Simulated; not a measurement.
LiNbF$_{6}$

The calculation's input:

```
crystal:
  lattice:
    - [2.8126922903, 1.623908651, 4.6000337253]
    - [-2.8126922903, 1.623908651, 4.6000337253]
    - [0.0, -3.2478173019, 4.6000337253]
  atoms:
    - { symbol: Li, position: [0.5, 0.5, 0.5] }
    - { symbol: Nb, position: [0.0, 0.0, 0.0] }
    - { symbol: F, position: [0.2359525748, 0.7591555556, 0.2454355957] }
    - { symbol: F, position: [0.2454355957, 0.2359525748, 0.7591555556] }
    - { symbol: F, position: [0.7591555556, 0.2454355957, 0.2359525748] }
    - { symbol: F, position: [0.7640474252, 0.2408444444, 0.7545644043] }
    - { symbol: F, position: [0.7545644043, 0.7640474252, 0.2408444444] }
    - { symbol: F, position: [0.2408444444, 0.7545644043, 0.7640474252] }
kpoints:
  mp_grid: { grid: [6, 6, 6] }
hamiltonian:
  xc: r2scan
scf:
  occupations: { method: fermi_dirac, width: 0.02 }
relax:
  f_tol: 0.005
  cell: {}
output:
  write_density: true
  write_potential: true
  elf: true
  volumetric_format: npy
```

Command:

```sh
dft run input.yaml --threads 4 --pin off --max-ram 5529MiB --backend cpu --events-out ev --progress --plain --runs-dir out
```

Below, planes, directions and counts refer to the conventional cell (a = 5.21 Å, b = 5.21 Å, c = 13.61 Å, α = 90.00°, β = 90.00°, γ = 120.00°).

The fields are those of the run's last geometry, not of the input's.

Space group R-3; a cell that goes back to a database of computed crystals (as listed there, or changed since), not necessarily the ambient phase; started from the database structure prototype, which need not be the ambient phase.

The calculation used an electronic-structure code, DFT, r2SCAN, plane waves, PAW.

Predict the valence pseudo-density and electron localisation function between the atoms.

Nb–F (1.90 Å): the density is about 1 e/Å³ at the midpoint; the ELF peaks at about 0.80 in the valence shell of F, 0.5 Å from its nucleus, and drops to about 0.20 between the two atoms; no shared electron pair shows on this line.

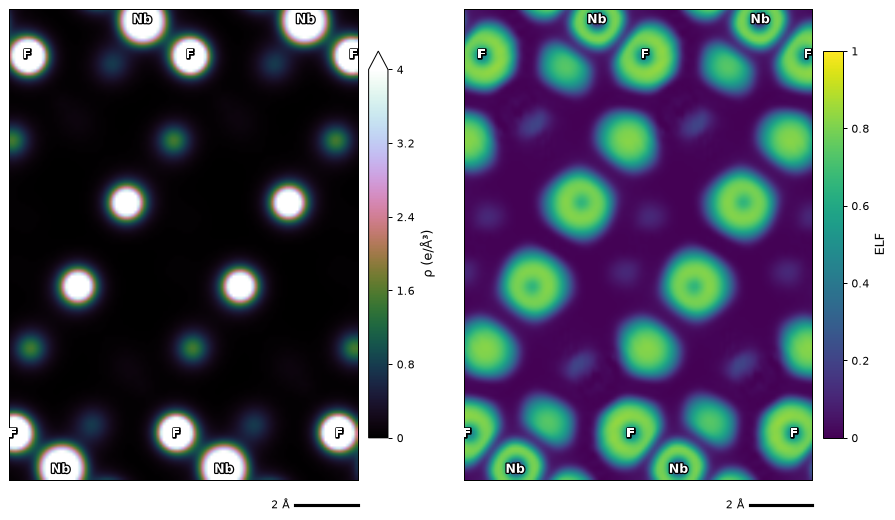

Computed valence pseudo-density and electron localisation function on the (011) plane of the conventional cell, in this order. Atoms just off the plane (Li, 0.7 Å away and F, 0.3 Å away) can leave unmarked features too.

The density is the valence pseudo-density of a PAW calculation; it isn't the true density close to the nuclei.

The r2SCAN relaxation behind this (8 atoms in its input) took 1.9 min (wall time) on 4 threads of Arm Neoverse V1, with a peak memory of 0.94 GiB. The host was shared with other jobs. The program was a development build.
